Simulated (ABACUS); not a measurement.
**Geometry relaxation, with input and output: GaP (part 1 of 2)**

GaP (F-43m, 2 atoms in the cell), computed with Kohn-Sham DFT of a periodic cell, WC, PseudoDojo NC SR 0.5 PBE stringent, no spin polarisation (ABACUS 3.10.1).

The structure derives from an entry of the Crystallography Open Database.

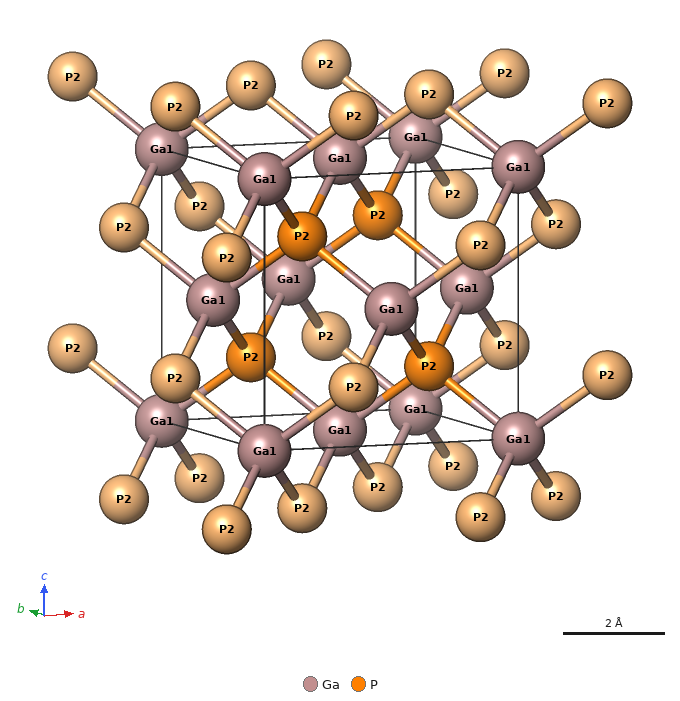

**Figure 1.** The structure as given in the input (ball-and-stick view of the cell 4 times as large as that of the calculation, set on its symmetry axes, seen slightly off an axis; neighbours outside the cell are drawn fainter; atoms are numbered from 1 in the order of the input). Near neighbours in the crystal (not all of them lie inside the picture): Ga has 4 P at 2.36 Å; P has 4 Ga at 2.36 Å.

## Key numbers

```tsv
quantity	value
outcome	converged
space group (tolerance 0.01 Å)	F-43m (216)
electrons treated	26
free energy	−6943.0221 eV
Fermi energy	8.910 eV
gap on the k-point mesh	1.48 eV
pressure	0.00 GPa
final volume	40.31 Å³
largest force (length of the vector) at the end	under 0.001 eV/Å
final cell	a = 3.849 Å, b = 3.849 Å, c = 3.849 Å, α = 60.00°, β = 60.00°, γ = 60.00°
hardware	4 threads of Intel Xeon (Sapphire Rapids), 16 GiB of memory available, shared host
```

## Input
```python
"""ABACUS run from a structure file: ASE reads it, the script writes STRU, KPT and INPUT."""
import re
import subprocess
import spglib
from ase import Atoms
from ase.io import read
from ase.units import Bohr

atoms = read("GaP.cif")
cell, frac, numbers = spglib.standardize_cell((atoms.cell[:], atoms.get_scaled_positions(), atoms.numbers), to_primitive=True, symprec=1e-4)
atoms = Atoms(numbers=numbers, cell=cell, scaled_positions=frac, pbc=True)  # the primitive cell
atoms = atoms[(-atoms.numbers).argsort(kind="stable")]  # ABACUS lists atoms element by element
pseudo = {'Ga': 'Ga.upf', 'P': 'P.upf'}
orbital = {}
magmoms = None
kmesh = [6, 6, 6]
params = {
    'suffix': 'GaP',
    'calculation': 'cell-relax',
    'basis_type': 'pw',
    'pseudo_dir': './',
    'symmetry': 1,
    'dft_functional': 'wc',
    'ecutwfc': 114,
    'pseudo_rcut': 10,
    'nspin': 1,
    'nbands': 17,
    'ks_solver': 'dav',
    'smearing_method': 'fd',
    'smearing_sigma': 0.00367493,
    'scf_thr': 1e-08,
    'scf_nmax': 100,
    'mixing_type': 'broyden',
    'mixing_beta': 0.7,
    'cal_force': 1,
    'cal_stress': 1,
    'relax_nmax': 60,
    'force_thr_ev': 0.005,
    'relax_method': 'cg',
    'out_stru': 1,
    'stress_thr': 1,
    'kpar': 4,
}

symbols = atoms.get_chemical_symbols()
elements = list(dict.fromkeys(symbols))
lines = ["ATOMIC_SPECIES"] + [f"{e} {atoms.get_masses()[symbols.index(e)]:.4f} {pseudo[e]}" for e in elements]
if orbital:
    lines += ["", "NUMERICAL_ORBITAL"] + [orbital[e] for e in elements]
lines += ["", "LATTICE_CONSTANT", f"{1 / Bohr:.10f}", "", "LATTICE_VECTORS"]
lines += [" ".join(f"{x:.10f}" for x in v) for v in atoms.cell]
lines += ["", "ATOMIC_POSITIONS", "Direct"]
for e in elements:
    lines += ["", e, "0.0", str(symbols.count(e))]
    for i, p in enumerate(atoms.get_scaled_positions(wrap=False)):
        if symbols[i] == e:
            mag = "" if magmoms is None else " mag " + " ".join(str(x) for x in (magmoms[i] if isinstance(magmoms[i], list) else [magmoms[i]]))
            lines.append(" ".join(f"{x:.10f}" for x in p) + " 1 1 1" + mag)
open("STRU", "w").write("\n".join(lines) + "\n")
open("KPT", "w").write("K_POINTS\n0\nGamma\n%d %d %d 0 0 0\n" % tuple(kmesh))
open("INPUT", "w").write("INPUT_PARAMETERS\n" + "".join(f"{k:<20s}{v}\n" for k, v in params.items()))

done = subprocess.run(['mpirun', '-np', '4', 'abacus'])
if done.returncode:
    raise SystemExit(done.returncode)
log = open("OUT.GaP/running_cell-relax.log").read()
print("final energy (eV):", re.findall(r"FINAL_ETOT_IS (\S+)", log))
```

## File GaP.cif
```
data_GaP
_cell_length_a 5.45050000
_cell_length_b 5.45050000
_cell_length_c 5.45050000
_cell_angle_alpha 90.00000000
_cell_angle_beta 90.00000000
_cell_angle_gamma 90.00000000
_space_group_name_H-M_alt 'F-43m'
_space_group_name_Hall 'F -4 2 3'
_space_group_IT_number 216
loop_
_space_group_symop_operation_xyz
'x,y,z'
'y,-x,-z'
'-x,-y,z'
'-y,x,-z'
'x,-y,-z'
'y,x,z'
'-x,y,-z'
'-y,-x,z'
'z,x,y'
'-z,y,-x'
'z,-x,-y'
'-z,-y,x'
'-z,x,-y'
'z,y,x'
'-z,-x,y'
'z,-y,-x'
'y,z,x'
'-x,-z,y'
'-y,z,-x'
'x,-z,-y'
'-y,-z,x'
'x,z,y'
'y,-z,-x'
'-x,z,-y'
'x,y+1/2,z+1/2'
'y,-x+1/2,-z+1/2'
'-x,-y+1/2,z+1/2'
'-y,x+1/2,-z+1/2'
'x,-y+1/2,-z+1/2'
'y,x+1/2,z+1/2'
'-x,y+1/2,-z+1/2'
'-y,-x+1/2,z+1/2'
'z,x+1/2,y+1/2'
'-z,y+1/2,-x+1/2'
'z,-x+1/2,-y+1/2'
'-z,-y+1/2,x+1/2'
'-z,x+1/2,-y+1/2'
'z,y+1/2,x+1/2'
'-z,-x+1/2,y+1/2'
'z,-y+1/2,-x+1/2'
'y,z+1/2,x+1/2'
'-x,-z+1/2,y+1/2'
'-y,z+1/2,-x+1/2'
'x,-z+1/2,-y+1/2'
'-y,-z+1/2,x+1/2'
'x,z+1/2,y+1/2'
'y,-z+1/2,-x+1/2'
'-x,z+1/2,-y+1/2'
'x+1/2,y,z+1/2'
'y+1/2,-x,-z+1/2'
'-x+1/2,-y,z+1/2'
'-y+1/2,x,-z+1/2'
'x+1/2,-y,-z+1/2'
'y+1/2,x,z+1/2'
'-x+1/2,y,-z+1/2'
'-y+1/2,-x,z+1/2'
'z+1/2,x,y+1/2'
'-z+1/2,y,-x+1/2'
'z+1/2,-x,-y+1/2'
'-z+1/2,-y,x+1/2'
'-z+1/2,x,-y+1/2'
'z+1/2,y,x+1/2'
'-z+1/2,-x,y+1/2'
'z+1/2,-y,-x+1/2'
'y+1/2,z,x+1/2'
'-x+1/2,-z,y+1/2'
'-y+1/2,z,-x+1/2'
'x+1/2,-z,-y+1/2'
'-y+1/2,-z,x+1/2'
'x+1/2,z,y+1/2'
'y+1/2,-z,-x+1/2'
'-x+1/2,z,-y+1/2'
'x+1/2,y+1/2,z'
'y+1/2,-x+1/2,-z'
'-x+1/2,-y+1/2,z'
'-y+1/2,x+1/2,-z'
'x+1/2,-y+1/2,-z'
'y+1/2,x+1/2,z'
'-x+1/2,y+1/2,-z'
'-y+1/2,-x+1/2,z'
'z+1/2,x+1/2,y'
'-z+1/2,y+1/2,-x'
'z+1/2,-x+1/2,-y'
'-z+1/2,-y+1/2,x'
'-z+1/2,x+1/2,-y'
'z+1/2,y+1/2,x'
'-z+1/2,-x+1/2,y'
'z+1/2,-y+1/2,-x'
'y+1/2,z+1/2,x'
'-x+1/2,-z+1/2,y'
'-y+1/2,z+1/2,-x'
'x+1/2,-z+1/2,-y'
'-y+1/2,-z+1/2,x'
'x+1/2,z+1/2,y'
'y+1/2,-z+1/2,-x'
'-x+1/2,z+1/2,-y'
loop_
_atom_site_label
_atom_site_type_symbol
_atom_site_symmetry_multiplicity
_atom_site_Wyckoff_symbol
_atom_site_fract_x
_atom_site_fract_y
_atom_site_fract_z
_atom_site_occupancy
Ga1 Ga 4 a 0.0000000000 0.0000000000 0.0000000000 1
P1 P 4 c 0.2500000000 0.2500000000 0.2500000000 1
```

## File INPUT
```
INPUT_PARAMETERS
suffix              GaP
calculation         cell-relax
basis_type          pw
pseudo_dir          ./
symmetry            1
dft_functional      wc
ecutwfc             114
pseudo_rcut         10
nspin               1
nbands              17
ks_solver           dav
smearing_method     fd
smearing_sigma      0.00367493
scf_thr             1e-08
scf_nmax            100
mixing_type         broyden
mixing_beta         0.7
cal_force           1
cal_stress          1
relax_nmax          60
force_thr_ev        0.005
relax_method        cg
out_stru            1
stress_thr          1
kpar                4
```

## File STRU
```
ATOMIC_SPECIES
Ga 69.7230 Ga.upf
P 30.9738 P.upf

LATTICE_CONSTANT
1.8897261258

LATTICE_VECTORS
0.0000000000 2.7252500000 2.7252500000
2.7252500000 0.0000000000 2.7252500000
2.7252500000 2.7252500000 0.0000000000

ATOMIC_POSITIONS
Direct

Ga
0.0
1
0.0000000000 0.0000000000 -0.0000000000 1 1 1

P
0.0
1
0.2500000000 0.2500000000 0.2500000000 1 1 1
```

## File KPT
```
K_POINTS
0
Gamma
6 6 6 0 0 0
```

Command:
```bash
OMP_NUM_THREADS=1 python run_abacus.py > log
```

## Output
```
ABACUS v3.10.1

               Atomic-orbital Based Ab-initio Computation at UStc

 ------------------------------------------------------------------------------------

 READING GENERAL INFORMATION
                           global_out_dir = OUT.GaP/
                           global_in_card = INPUT
                               pseudo_dir = ./
                              orbital_dir =
                                    DSIZE = 4
                                    GSIZE = 1

 READING UNITCELL INFORMATION
                                    ntype = 2
                  lattice constant (Bohr) = 1.88973
              lattice constant (Angstrom) = 1

 READING ATOM TYPE 1
                               atom label = Ga
                      L=0, number of zeta = 1
                      L=1, number of zeta = 1
                      L=2, number of zeta = 1
             number of atom for this type = 1

 READING ATOM TYPE 2
                               atom label = P
                      L=0, number of zeta = 1
                      L=1, number of zeta = 1
                      L=2, number of zeta = 1
             number of atom for this type = 1

                        TOTAL ATOM NUMBER = 2
DIRECT COORDINATES
    atom                   x                   y                   z     mag                  vx                  vy                  vz
taud_Ga1            0.0000000000        0.0000000000        0.0000000000  0.0000        0.0000000000        0.0000000000        0.0000000000
taud_P1            0.2500000000        0.2500000000        0.2500000000  0.0000        0.0000000000        0.0000000000        0.0000000000

                          Volume (Bohr^3) = 273.178
                             Volume (A^3) = 40.4807

 Lattice vectors: (Cartesian coordinate: in unit of a_0)
                   +0            +2.72525            +2.72525
             +2.72525                  +0            +2.72525
             +2.72525            +2.72525                  +0
 Reciprocal vectors: (Cartesian coordinate: in unit of 2 pi/a_0)
            -0.183469           +0.183469           +0.183469
            +0.183469           -0.183469           +0.183469
            +0.183469           +0.183469           -0.183469
 The esolver type has been set to : ksdft_pw

                PAO radial cut off (Bohr) = 10

 Read in pseudopotential file is Ga.upf
                     pseudopotential type = NC
          exchange-correlation functional = PBE
                 nonlocal core correction = 1
                        valence electrons = 21
                                     lmax = 2
                           number of zeta = 5
                     number of projectors = 6
                           L of projector = 0
                           L of projector = 0
                           L of projector = 1
                           L of projector = 1
                           L of projector = 2
                           L of projector = 2
 XC functional updated to : wc
          exchange-correlation functional = WC
                PAO radial cut off (Bohr) = 10

 Read in pseudopotential file is P.upf
                     pseudopotential type = NC
          exchange-correlation functional = PBE
                 nonlocal core correction = 1
                        valence electrons = 5
                                     lmax = 2
                           number of zeta = 2
                     number of projectors = 6
                           L of projector = 0
                           L of projector = 0
                           L of projector = 1
                           L of projector = 1
                           L of projector = 2
                           L of projector = 2
 XC functional updated to : wc
          exchange-correlation functional = WC
     initial pseudo atomic orbital number = 17

 SETUP THE ELECTRONS NUMBER
            electron number of element Ga = 21
      total electron number of element Ga = 21
             electron number of element P = 5
       total electron number of element P = 5
            AUTOSET number of electrons:  = 26
                           occupied bands = 13
                                   NBANDS = 17
                                   NLOCAL = 18

%%%%%%%%%%%%%%%%%%%%%%%%%%%%%%%%%%%%%%%%%%%%%%%%%%%%%%%%%%%%%%%%%%%%%%%%%%%%%%%%%%%%%%%%%%%%%%%%%%%%%%%%%%
 Warning: the number of valence electrons in pseudopotential > 3 for Ga: [Ar] 3d10 4s2 4p1
 Pseudopotentials with additional electrons can yield (more) accurate outcomes, but may be less efficient.
 If you're confident that your chosen pseudopotential is appropriate, you can safely ignore this warning.
%%%%%%%%%%%%%%%%%%%%%%%%%%%%%%%%%%%%%%%%%%%%%%%%%%%%%%%%%%%%%%%%%%%%%%%%%%%%%%%%%%%%%%%%%%%%%%%%%%%%%%%%%%

 SETUP THE PLANE WAVE BASIS
 energy cutoff for charge/potential (unit:Ry) = 456
            fft grid for charge/potential = [ 50, 50, 50 ]
                        fft grid division = [ 1, 1, 1 ]
        big fft grid for charge/potential = [ 50, 50, 50 ]
                                     nbxx = 125000
                                     nrxx = 125000

 SETUP PLANE WAVES FOR CHARGE/POTENTIAL
                    number of plane waves = 44975
                         number of sticks = 1663

 PARALLEL PW FOR CHARGE/POTENTIAL
     PROC   COLUMNS(POT)             PW
        1           1663          44975
 --------------- sum -------------------
        1           1663          44975
                            number of |g| = 411
                                  max |g| = 41.2011
                                  min |g| = 0

----------- Double Check Mixing Parameters Begin ------------
mixing_type: broyden
mixing_beta: 0.7
mixing_gg0: 1
mixing_gg0_min: 0.1
mixing_ndim: 8
----------- Double Check Mixing Parameters End ------------

 LATTICE VECTORS: (CARTESIAN COORDINATE: IN UNIT OF A0)
                   +0            +2.72525            +2.72525
             +2.72525                  +0            +2.72525
             +2.72525            +2.72525                  +0
                       right hand lattice = 1
                                   NORM_A = 3.85409
                                   NORM_B = 3.85409
                                   NORM_C = 3.85409
                           ALPHA (DEGREE) = 60
                           BETA  (DEGREE) = 60
                           GAMMA (DEGREE) = 60

 The lattice vectors have been changed (STRU_SIMPLE.cif)

(for optimal symmetric configuration:)
                             BRAVAIS TYPE = 3
                     BRAVAIS LATTICE NAME = 03. Cubic F (face-centered)
                                    ibrav = 3
                                    IBRAV = 3
                                  BRAVAIS = FACE CENTERED CUBIC
                       LATTICE CONSTANT A = 5.4505
Original cell was already a primitive cell.
                        ROTATION MATRICES = 48
              PURE POINT GROUP OPERATIONS = 24
                   SPACE GROUP OPERATIONS = 24
                                       C2 = 3
                                       C3 = 8
                                       C4 = 0
                                       C6 = 0
                                       S1 = 6
                                       S3 = 0
                                       S4 = 6
                                       S6 = 0
                              POINT GROUP = T_d
                                       C2 = 3
                                       C3 = 8
                                       C4 = 0
                                       C6 = 0
                                       S1 = 6
                                       S3 = 0
                                       S4 = 6
                                       S6 = 0
               POINT GROUP IN SPACE GROUP = T_d

 SETUP K-POINTS
                                    nspin = 1
                   Input type of k points = Monkhorst-Pack(Gamma)
                                   nkstot = 216
                       right hand lattice = 1
(for reciprocal lattice: )
                             BRAVAIS TYPE = 2
                     BRAVAIS LATTICE NAME = 02. Cubic I (body-centered)
                                    ibrav = 2
                       right hand lattice = 1
(for k-lattice: )
                             BRAVAIS TYPE = 2
                     BRAVAIS LATTICE NAME = 02. Cubic I (body-centered)
                                    ibrav = 2
                       right hand lattice = 1
                        ROTATION MATRICES = 48
                               nkstot_ibz = 16
K-POINTS REDUCTION ACCORDING TO SYMMETRY
     IBZ    DIRECT_X    DIRECT_Y    DIRECT_Z  WEIGHT  ibz2bz
       1  0.00000000  0.00000000  0.00000000  0.0046       0
       2  0.16666667  0.16666667  0.16666667  0.0370       1
       3  0.33333333  0.33333333  0.33333333  0.0370       2
       4  0.50000000  0.50000000  0.50000000  0.0185       3
       5  0.16666667  0.16666667  0.00000000  0.0278       7
       6  0.33333333  0.33333333  0.16666667  0.1111       8
       7  0.50000000  0.50000000  0.33333333  0.1111       9
       8  0.50000000  0.33333333  0.33333333  0.1111      10
       9  0.33333333  0.16666667  0.16666667  0.0556      11
      10  0.33333333  0.33333333  0.00000000  0.0278      14
      11  0.50000000  0.50000000  0.16666667  0.1111      15
      12 -0.33333333  0.33333333  0.33333333  0.0556      16
      13  0.50000000  0.50000000  0.00000000  0.0139      21
      14  0.50000000  0.33333333  0.16666667  0.1111      51
      15  0.50000000  0.33333333 -0.33333333  0.1111      52
      16  0.50000000  0.33333333 -0.16666667  0.0556      58

                               nkstot now = 16
[... K-POINTS DIRECT COORDINATES: 16 rows ...]

           k-point number in this process = 4
       minimum distributed K point number = 4
[... stars of the k points ...]

[... K-POINTS CARTESIAN COORDINATES: 4 rows ...]

[... K-POINTS DIRECT COORDINATES: 4 rows ...]

 SETUP PLANE WAVES FOR WAVE FUNCTIONS
     energy cutoff for wavefunc (unit:Ry) = 114
              fft grid for wave functions = [ 50, 50, 50 ]
                    number of plane waves = 6423
                         number of sticks = 451

 PARALLEL PW FOR WAVE FUNCTIONS
     PROC   COLUMNS(POT)             PW
        1            451           6423
 --------------- sum -------------------
        1            451           6423

 SETUP NONLOCAL PSEUDOPOTENTIALS IN PLANE WAVE BASIS
 Ga non-local projectors:
 projector 1 L=0
 projector 2 L=0
 projector 3 L=1
 projector 4 L=1
 projector 5 L=2
 projector 6 L=2
 P non-local projectors:
 projector 1 L=0
 projector 2 L=0
 projector 3 L=1
 projector 4 L=1
 projector 5 L=2
 projector 6 L=2
      TOTAL NUMBER OF NONLOCAL PROJECTORS = 36

 Init Non-Local PseudoPotential table :
 Init Non-Local-Pseudopotential done.

                                     npwx = 5672

 Make real space PAO into reciprocal space.
       max mesh points in Pseudopotential = 1001
     dq(describe PAO in reciprocal space) = 0.01
                                    max q = 2143

 number of pseudo atomic orbitals for Ga is 5
WARNING: norm of atomic wavefunction # 4 of atomic type Ga is 0.999997, renormalized
WARNING: norm of atomic wavefunction # 5 of atomic type Ga is 0.998668, renormalized

 number of pseudo atomic orbitals for P is 2
WARNING: norm of atomic wavefunction # 2 of atomic type P is 0.999977, renormalized
```
